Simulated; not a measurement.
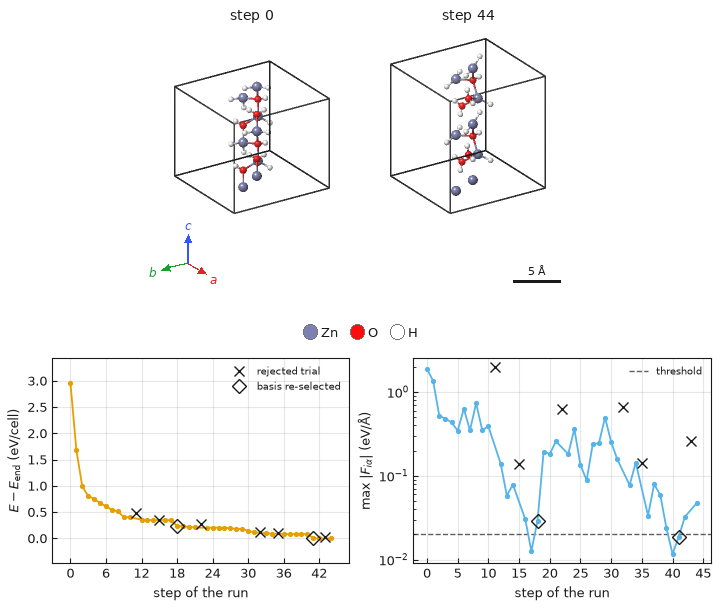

First and last geometry of a relaxation of a wire of composition Zn3H10O3, with the history of the run. The picture is a ball-and-stick view of the 2 repeat of the cell, with the vacuum cut short, seen from a free direction.

Case: wire along [0 0 1], 6 atoms a period, capped with H.

Method: DFT PBE, scalar-relativistic, plane waves, PAW.

Input file:
```yaml
crystal:
  lattice:
    - [13.2, 0.0, 0.0]
    - [0.0, 14.3, 0.0]
    - [0.0, 0.0, 5.2933196408]
  atoms:
    - { symbol: Zn, position: [0.5621116738, 0.4925688556, 0.4999697864] }
    - { symbol: Zn, position: [0.4378883262, 0.4263654249, 0.9999697864] }
    - { symbol: Zn, position: [0.5621116738, 0.6249757169, 0.9999697864] }
    - { symbol: O, position: [0.4378883262, 0.4263654249, 0.3790402136] }
    - { symbol: O, position: [0.5621116738, 0.6249757169, 0.3790402136] }
    - { symbol: O, position: [0.5621116738, 0.4925688556, 0.8790402136] }
    - { symbol: H, position: [0.6584475956, 0.4412277137, 0.4061882061] }
    - { symbol: H, position: [0.4378883262, 0.3236831412, 0.9061882061] }
    - { symbol: H, position: [0.3415524044, 0.4777065668, 0.9061882061] }
    - { symbol: H, position: [0.4657757521, 0.6763168588, 0.9061882061] }
    - { symbol: H, position: [0.6584475956, 0.6763168588, 0.9061882061] }
    - { symbol: H, position: [0.4378883262, 0.3621061893, 0.4377293316] }
    - { symbol: H, position: [0.3776006848, 0.4584950428, 0.4377293316] }
    - { symbol: H, position: [0.5018240325, 0.6571053347, 0.4377293316] }
    - { symbol: H, position: [0.6223993152, 0.6571053347, 0.4377293316] }
    - { symbol: H, position: [0.6223993152, 0.4604392378, 0.9377293316] }
basis:
  ecutwfc: 420
kpoints:
  mp_grid: { grid: [1, 1, 6] }
hamiltonian:
  xc: pbe
scf:
  occupations: { method: gaussian, width: 0.05 }
output:
  forces: true
  stress: true
  eigenvalues: true
  populations: true
  write_density: true
  write_potential: true
  elf: true
  volumetric_format: npy
relax:
  adjacent_minimum: "off"
  f_tol: 0.02
  max_steps: 45
  cell: { fix: [a, b, alpha, beta, gamma], stress_tol: 0.03 }
```

Launched with:
```bash
dft run input.yaml --threads 4 --pin off --max-ram 11264MiB --backend cpu --events-out ev --progress --plain --runs-dir out
```

Q: What do the curves and the structures tell?

A: The relaxation stopped without meeting its thresholds, so the last structure isn't shown to be converged. The energy falls by 2.966 eV per cell of the calculation in 36 accepted moves (44 points after the start). Largest force component: 1.9 eV/Å at the start, 0.048 eV/Å at the end. The line search rejected the trial steps at points 11, 15, 22, 32, 35, 43 of the run, counted from 0. At 2 points the geometry stayed and the basis and grid were re-selected for the new cell (energy shift of 0.115 eV per cell of the calculation at most each time). H11 moves most relative to the centre of the atoms: 1.59 Å. By element the largest moves are H 1.59 Å, O 0.87 Å, Zn 0.77 Å. Along the periodic axis the drawn cell goes c 10.587 → 13.243 Å (+25.1 %). Near-neighbour distances that change, for instance: Zn3–O5 2.007 → 3.847 Å, Zn2–O4 2.007 → 3.552 Å, Zn3–O6 1.999 → 2.167 Å, Zn2–O6 1.999 → 2.148 Å. Near contacts open, among them: Zn2–O4 (2.01 → 3.55 Å), Zn3–O5 (2.01 → 3.85 Å). Among the angles between lasting bonds that change: H10–Zn3–H11 110.3° → 153.7°, H8–Zn2–H9 110.3° → 150.7°, O4–Zn1–O5 110.3° → 90.6°.

A run of the PBE cell relaxation behind this (16 atoms in its input) lasted 7.5 min of wall time on 4 threads of Arm Neoverse V1, with a peak memory of 1.5 GiB. The host was shared, so the time is rough. The program was a development build.
